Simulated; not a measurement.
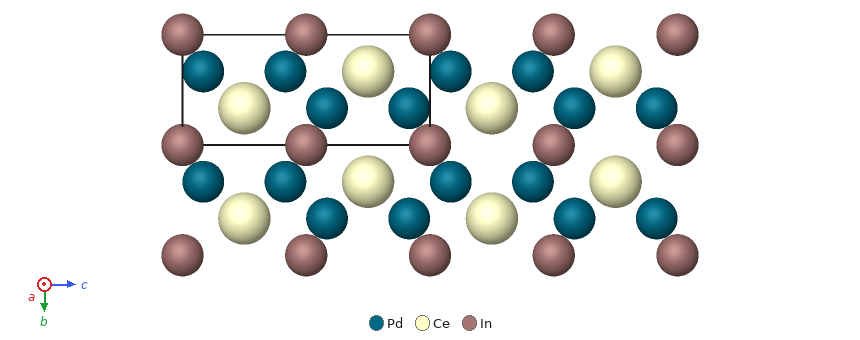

The picture looks along a close-packed row of the hexagonal mesh; c points to the right. Every atom sits on one of the three columns of the mesh; call them A, B, C in the order in which they first turn up. The sequence starts with the first layer at or above the cell's origin.

System CeInPd2; source of the atomic positions: coordinates from a relaxation with the program, DFT, PAW plane waves, pbe.

List the layers of one repeat.

In(A) – Pd(B) – Ce(C) – Pd(B) – In(A) – Pd(C) – Ce(B) – Pd(C) (eight layers in 9.10 Å).

Heights of the layers:

| layer | atoms (column) | height (Å) | to next (Å) |
| --- | --- | --- | --- |
| 1 | In(A) | 0.00 | 0.76 |
| 2 | Pd(B) | 0.76 | 1.51 |
| 3 | Ce(C) | 2.27 | 1.51 |
| 4 | Pd(B) | 3.78 | 0.76 |
| 5 | In(A) | 4.55 | 0.76 |
| 6 | Pd(C) | 5.31 | 1.51 |
| 7 | Ce(B) | 6.82 | 1.51 |
| 8 | Pd(C) | 8.33 | 0.76 |

The run behind this (8 atoms in its input) took 16 min (wall time) on 2 threads of Intel Xeon Platinum 8488C (Sapphire Rapids), with a peak memory of 1.3 GiB. The host was shared with other jobs. The program was a development build.
